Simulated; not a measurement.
## Geometry relaxation of Ru (part 2 of 2)

Continued. System: Ru (slab, 3 atoms in the cell). Method: DFT PBE, scalar-relativistic, plane waves, PAW, no spin polarisation; cutoff 420 eV, 12×12×1 k-mesh, Gaussian smearing of 0.1 eV. The structure derives from an entry of the Crystallography Open Database. The input holds or restrains some coordinates. Forces given for the steps count only the free coordinates.

Geometry of the input (Å; fractional positions):
```
2.7200  0.0000  0.0000
-1.3600  2.3556  0.0000
0.0000  0.0000  21.2968
Ru 0.3333  0.6667  0.3991
Ru 0.6667  0.3333  0.5000
Ru 0.3333  0.6667  0.6009
```

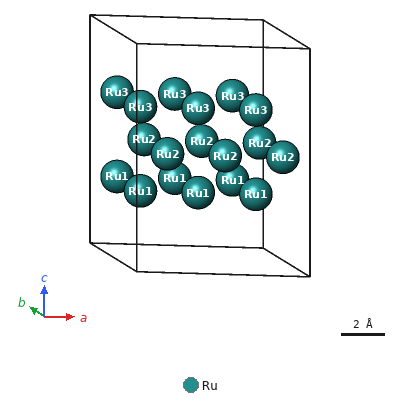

**Figure 1.** The geometry at step 2 of the log (spheres-only view of the 3 × 2 repeat of the cell, with the vacuum cut short, seen slightly off an axis; atoms are numbered from 1 in the order of the input).

### Output, continued
```
SCF iter   1: F=—  HF=-17634.065002 eV  |F-HF|=—  |Δ(HF+E_count)|=         —  Δρ=3.30e-3  dr2=6.80e-2  ethr=1.67e-3  p=0.001 e·Å  D=9.45e-4 V/Å  ΔV_dip=-0.02 eV  dr2_dipole=1.54e-2  V_vac-E_F(+/−)=4.93/4.95 eV  ⟨swp⟩=2.3  Hψ=977  notcnv=0  defer=8
efield: sawtooth ramp at fractional position 0.9500 (handed on by an earlier solve), width 0.1000; the density the first Hamiltonian is built on has a dipole p = 0.001 e·Å; the dipole correction subtracts the counter field D = 9.45e-4 V/Å, which shifts the + side's vacuum level by -0.02 eV against the − side's; the planar-averaged density in the ramp window peaks in size at 1.9e-6 e/Å³
preconditioner: auto → LDOS  [metal: Δε(μ)=0.095 eV  Ē_g=4.517 eV  σ=0.100 eV  W_gap=0.45  n_scr=14 (ndim 8)  ℏωp=15.6 eV  f_vac=0.625  D(μ)=2.34/eV (n_scr^D=10)  β→1.0]
SCF iter   2: F=—  HF=-17634.065032 eV  |F-HF|=—  |Δ(HF+E_count)|=   2.99e-5  Δρ=3.66e-3  dr2=7.13e-2  ethr=1.42e-4  p=0.001 e·Å  D=1.51e-3 V/Å  ΔV_dip=-0.03 eV  dr2_dipole=1.36e-2  V_vac-E_F(+/−)=4.91/4.95 eV  ⟨swp⟩=2.0  Hψ=819  notcnv=0  defer=8
SCF iter   3: F=—  HF=-17634.063183 eV  |F-HF|=—  |Δ(HF+E_count)|=   1.85e-3  Δρ=1.41e-3  dr2=1.11e-2  ethr=1.42e-4  p=0.000 e·Å  D=3.93e-4 V/Å  ΔV_dip=-0.01 eV  dr2_dipole=2.28e-3  V_vac-E_F(+/−)=4.94/4.94 eV  ⟨swp⟩=1.6  Hψ=598  notcnv=0  defer=8
SCF iter   4: F=—  HF=-17634.062679 eV  |F-HF|=—  |Δ(HF+E_count)|=   5.04e-4  Δρ=2.95e-4  dr2=2.82e-4  ethr=2.31e-5  p=0.000 e·Å  D=6.36e-4 V/Å  ΔV_dip=-0.01 eV  dr2_dipole=3.67e-5  V_vac-E_F(+/−)=4.93/4.94 eV  ⟨swp⟩=1.8  Hψ=706  notcnv=0  defer=8
SCF iter   5: F=—  HF=-17634.062631 eV  |F-HF|=—  |Δ(HF+E_count)|=   4.81e-5  Δρ=6.99e-5  dr2=4.88e-5  ethr=5.87e-7  p=0.000 e·Å  D=5.48e-4 V/Å  ΔV_dip=-0.01 eV  dr2_dipole=1.46e-5  V_vac-E_F(+/−)=4.93/4.94 eV  ⟨swp⟩=2.3  Hψ=870  notcnv=0  defer=8
SCF iter   6: F=-17634.062631 eV  HF=-17634.062634 eV  |F-HF|=2.53e-6  |Δ(HF+E_count)|=   2.91e-6  Δρ=2.33e-5  dr2=2.51e-6  ethr=2.66e-8  p=0.000 e·Å  D=4.68e-4 V/Å  ΔV_dip=-0.01 eV  dr2_dipole=1.17e-6  V_vac-E_F(+/−)=4.93/4.94 eV  ⟨swp⟩=9.7  Hψ=2692  notcnv=0
SCF 3 converged in 6 iterations: F = -17634.062631 eV  dr2 = 2.51e-6
relax step   3: F+E_penalty+E_count = -17634.06263102 eV  Δ(F+E_penalty+E_count) = -8.450e-3 eV  max|allowed force component| = 6.717e-2 eV/Å  Δτ_max = 0.0423 Å  (6 SCF iters, dr2 threshold 1.28e-5 eV, accepted)
SCF iter   1: F=—  HF=-17634.062770 eV  |F-HF|=—  |Δ(HF+E_count)|=         —  Δρ=1.82e-4  dr2=2.06e-4  ethr=6.83e-6  p=0.000 e·Å  D=4.68e-4 V/Å  ΔV_dip=-0.01 eV  dr2_dipole=7.28e-5  V_vac-E_F(+/−)=4.93/4.94 eV  ⟨swp⟩=1.9  Hψ=921  notcnv=0
efield: sawtooth ramp at fractional position 0.9500 (handed on by an earlier solve), width 0.1000; the density the first Hamiltonian is built on has a dipole p = 0.000 e·Å; the dipole correction subtracts the counter field D = 4.68e-4 V/Å, which shifts the + side's vacuum level by -0.01 eV against the − side's; the planar-averaged density in the ramp window peaks in size at 2.3e-6 e/Å³
preconditioner: auto → LDOS  [metal: Δε(μ)=0.093 eV  Ē_g=4.514 eV  σ=0.100 eV  W_gap=0.43  n_scr=14 (ndim 8)  ℏωp=15.6 eV  f_vac=0.625  D(μ)=2.25/eV (n_scr^D=10)  β→1.0]
SCF iter   2: F=—  HF=-17634.062765 eV  |F-HF|=—  |Δ(HF+E_count)|=   5.51e-6  Δρ=1.13e-4  dr2=5.73e-5  ethr=4.30e-7  p=0.000 e·Å  D=1.90e-4 V/Å  ΔV_dip=-0.00 eV  dr2_dipole=9.97e-6  V_vac-E_F(+/−)=4.94/4.94 eV  ⟨swp⟩=2.1  Hψ=887  notcnv=0
SCF iter   3: F=—  HF=-17634.062759 eV  |F-HF|=—  |Δ(HF+E_count)|=   5.62e-6  Δρ=5.87e-5  dr2=1.15e-5  ethr=1.19e-7  p=0.000 e·Å  D=1.74e-4 V/Å  ΔV_dip=-0.00 eV  dr2_dipole=2.09e-6  V_vac-E_F(+/−)=4.94/4.94 eV  ⟨swp⟩=2.0  Hψ=775  notcnv=0
SCF iter   4: F=—  HF=-17634.062758 eV  |F-HF|=—  |Δ(HF+E_count)|=   1.04e-6  Δρ=1.29e-5  dr2=2.76e-6  ethr=2.39e-8  p=0.000 e·Å  D=1.20e-4 V/Å  ΔV_dip=-0.00 eV  dr2_dipole=1.03e-6  V_vac-E_F(+/−)=4.94/4.94 eV  ⟨swp⟩=2.1  Hψ=786  notcnv=0
SCF iter   5: F=—  HF=-17634.062758 eV  |F-HF|=—  |Δ(HF+E_count)|=   1.41e-8  Δρ=5.76e-6  dr2=1.81e-7  ethr=5.74e-9  p=0.000 e·Å  D=8.45e-5 V/Å  ΔV_dip=-0.00 eV  dr2_dipole=7.03e-9  V_vac-E_F(+/−)=4.94/4.94 eV  ⟨swp⟩=1.8  Hψ=680  notcnv=0
SCF iter   6: F=-17634.062758 eV  HF=-17634.062758 eV  |F-HF|=1.12e-7  |Δ(HF+E_count)|=   3.86e-9  Δρ=4.02e-6  dr2=9.79e-8  ethr=2.08e-10  p=0.000 e·Å  D=4.29e-5 V/Å  ΔV_dip=-0.00 eV  dr2_dipole=4.14e-8  V_vac-E_F(+/−)=4.94/4.94 eV  ⟨swp⟩=7.9  Hψ=2444  notcnv=0
SCF 4 converged in 6 iterations: F = -17634.062758 eV  dr2 = 9.79e-8
relax step   4: F+E_penalty+E_count = -17634.06275810 eV  Δ(F+E_penalty+E_count) = -1.271e-4 eV  max|allowed force component| = 6.395e-4 eV/Å  Δτ_max = 0.0024 Å  (6 SCF iters, accepted)
SCF converged after 6 iterations
Free energy (F): -17634.062758 eV
Harris-Foulkes:  -17634.062758 eV  (|F-HF|=1.12e-7)
Internal energy: -17634.051500 eV  (E = F + TS)
E sigma→0 (E₀):  -17634.057129 eV
Entropy (-TS):   -0.011258 eV (-3.753 meV/atom)
Fermi energy:    3.674557 eV
Dipole field:    D = -0.000288 V/Å  (p = -0.000217 e·Å, saw-weighted, corrected)
Work function:   Φ+ = 4.9429 eV   Φ− = 4.9367 eV
Levels:          The Fermi level and band energies are counted from a zero that moves with the ramp; work functions are not
--- Per-component energies (eV) ---
  E_band       = -1109.340752
  E_kinetic    = 1538.944825
  E_local      = -63306.145763  (includes V_loc(G=0)·N_el)
  E_nonlocal   = 1030.964271
  E_hartree    = 30503.153527
  E_xc         = -568.533213
  E_vxc        = -713.344507  (∫ρ·V_xc dr)
  E_paw        = -10382.810902  (= ΣΔE_a)
  E_vpaw       = -666.076929  (= ΣTr[D̂ρ^β])
  E_aug_tail   = -0.000549  (compensation charges beyond the density's cutoff)
  E_efield     = 0.000000  (sawtooth field / dipole correction)
  E_vefield    = -0.001052  (∫n·V_field dr)
  E_ewald      = 23550.376305
  E_smearing   = -0.011258  (= −TS)
  E_closure    = -0.000000  (closes the sum)
  Σ components = -17634.062758   (vs F -17634.062758, Δ=0.00e0)
--- Forces (eV/Å), atoms counted from 1 ---
  atom   1  Ru     0.00000000     0.00000000     0.00088768
  atom   2  Ru    -0.00000000     0.00000000    -0.00063949
  atom   3  Ru    -0.00000000     0.00000000    -0.00007797
  max |Σ_I F_I| component: 1.70e-4 eV/Å
--- Band table (eV; the first three rows and the last of 19) ---
  k-point 0: bands = ["-69.8314", "-69.2047", "-69.1909", "-40.0876", "-39.4193", "-39.4193", "-39.2428", "-38.9758", "-38.7851", "-38.7851", "-38.7752", "-38.7752", "-3.7070", "-2.4311", "-2.0116", "0.5992", "0.5992", "1.0409", "1.0409", "1.1918", "1.3258", "1.7002", "1.7002", "2.8400", "2.8400", "3.2518", "4.1869", "4.1869", "4.7144"]
  k-point 1: bands = ["-69.8240", "-69.1981", "-69.1851", "-40.0729", "-39.4892", "-39.4317", "-39.2144", "-38.9892", "-38.8232", "-38.8218", "-38.7964", "-38.7854", "-3.4628", "-2.2315", "-1.7684", "0.3849", "0.6396", "0.7836", "1.1309", "1.1448", "1.4687", "1.6731", "1.8886", "2.6978", "2.7954", "2.9305", "3.6836", "4.1477", "4.6904"]
  k-point 2: bands = ["-69.8038", "-69.1801", "-69.1693", "-40.0334", "-39.6454", "-39.4656", "-39.1715", "-39.0420", "-38.9525", "-38.9043", "-38.8273", "-38.8132", "-2.8259", "-1.7672", "-1.2094", "-0.0182", "0.0654", "0.8399", "1.3022", "1.3139", "1.4125", "1.7579", "2.0525", "2.4274", "2.6508", "2.8525", "3.5806", "4.0589", "4.8908"]
  k-point 18: bands = ["-69.7062", "-69.0933", "-69.0931", "-40.0015", "-39.9384", "-39.8661", "-39.2762", "-39.2735", "-39.2322", "-39.1313", "-39.1281", "-39.0283", "-1.6569", "-1.0004", "-0.5997", "-0.5120", "-0.4215", "1.0547", "1.3877", "1.4185", "1.4424", "1.4489", "2.5636", "4.0898", "4.1080", "4.1906", "4.7493", "11.0777", "11.1616"]
--- Relaxed structure (4 steps of the walk, 4 accepted, 0 SCFs on fresh bases) ---
  F+E_penalty+E_count = -17634.06275810 eV   max|allowed force component| = 6.395e-4 eV/Å
  atoms:
    - { symbol: Ru, position: [0.3333333333333333, 0.6666666666666666, 0.3991215664] }
    - { symbol: Ru, position: [0.6666666666666666, 0.3333333333333333, 0.49643271747041146] }
    - { symbol: Ru, position: [0.3333333333333333, 0.6666666666666666, 0.5937407869137632] }
```

### Trajectory as extended XYZ (Å, eV, eV/Å), 4 frames, from step=1 to step=4
```
3
Lattice="2.7200 0.0000 0.0000 -1.3600 2.3556 0.0000 0.0000 0.0000 21.2968" Properties=species:S:1:pos:R:3:forces:R:3 step=1 energy=-17633.98899
Ru    0.0000    1.5704    8.5000    0.0000   0.0000   0.9300
Ru    1.3600    0.7852   10.6484    0.0000   0.0000  -0.0001
Ru    0.0000    1.5704   12.7968    0.0000   0.0000  -0.9302
3
Lattice="2.7200 0.0000 0.0000 -1.3600 2.3556 0.0000 0.0000 0.0000 21.2968" Properties=species:S:1:pos:R:3:forces:R:3 step=2 energy=-17634.05418
Ru    0.0000    1.5704    8.5000    0.0000   0.0000  -0.1818
Ru    1.3600    0.7852   10.5629    0.0000   0.0000  -0.2719
Ru    0.0000    1.5704   12.6006    0.0000   0.0000   0.4521
3
Lattice="2.7200 0.0000 0.0000 -1.3600 2.3556 0.0000 0.0000 0.0000 21.2968" Properties=species:S:1:pos:R:3:forces:R:3 step=3 energy=-17634.06263
Ru    0.0000    1.5704    8.5000    0.0000   0.0000   0.0207
Ru    1.3600    0.7852   10.5748    0.0000   0.0000  -0.0672
Ru    0.0000    1.5704   12.6429    0.0000   0.0000   0.0466
3
Lattice="2.7200 0.0000 0.0000 -1.3600 2.3556 0.0000 0.0000 0.0000 21.2968" Properties=species:S:1:pos:R:3:forces:R:3 step=4 energy=-17634.06276
Ru    0.0000    1.5704    8.5000    0.0000   0.0000   0.0009
Ru    1.3600    0.7852   10.5724    0.0000   0.0000  -0.0006
Ru    0.0000    1.5704   12.6448    0.0000   0.0000  -0.0001
```

### Key numbers

```csv
quantity,value
outcome,converged under the restraints of the input
electrons treated,48
free energy,−17634.0628 eV
"work function, top face",4.94 eV
"work function, bottom face",4.94 eV
Fermi energy,3.675 eV
gap on the k-point mesh,none (metallic)
final volume,136.46 Å³
work function (upper face),4.94 eV
"largest force (length of the vector) at the end, held atoms and coordinates included",0.001 eV/Å
hardware,"1 thread of Intel Xeon @ 2.70GHz, 189 GiB of memory available, shared host"
wall time,31 s
peak memory,0.39 GiB
```
